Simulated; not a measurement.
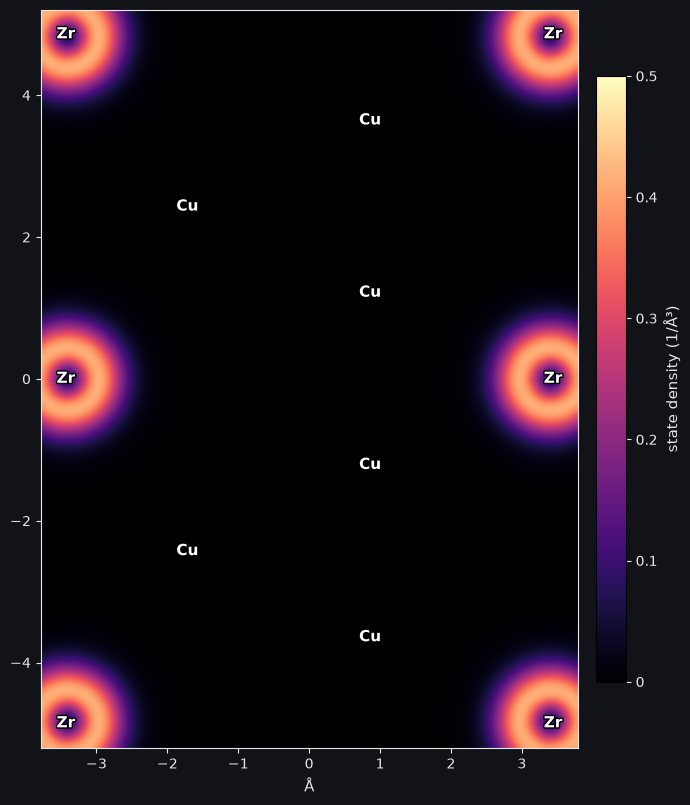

Figure. ZrCu$_{5}$. Density of the Kohn–Sham states from −27.44 to −27.37 eV about the Fermi level (a separate group of bands (semicore or deep states)), scaled to one electron a cell: a map on the (110) plane of the conventional cell.

Space group F-43m.

Theory: DFT PBE, scalar-relativistic, plane waves, PAW.

In a PAW calculation such maps are meaningful between the atoms, not at the nuclei.

> Describe these states.

Löwdin projections on the PAW files' atomic orbitals give Zr 4p (over 95 %).
- In space (atomic cells sized by Bader volumes) the density divides as Zr over 95 % and Cu little.
- It nearly vanishes midway along the shortest Cu–Cu contact.
- The group holds 6 electrons when full, in the cell of the calculation (6 atoms).
- Little of the density lies between the atoms' surroundings.

Run time: 24 s on 2 threads of Arm Neoverse N1, on a shared host, peak memory 0.45 GiB.
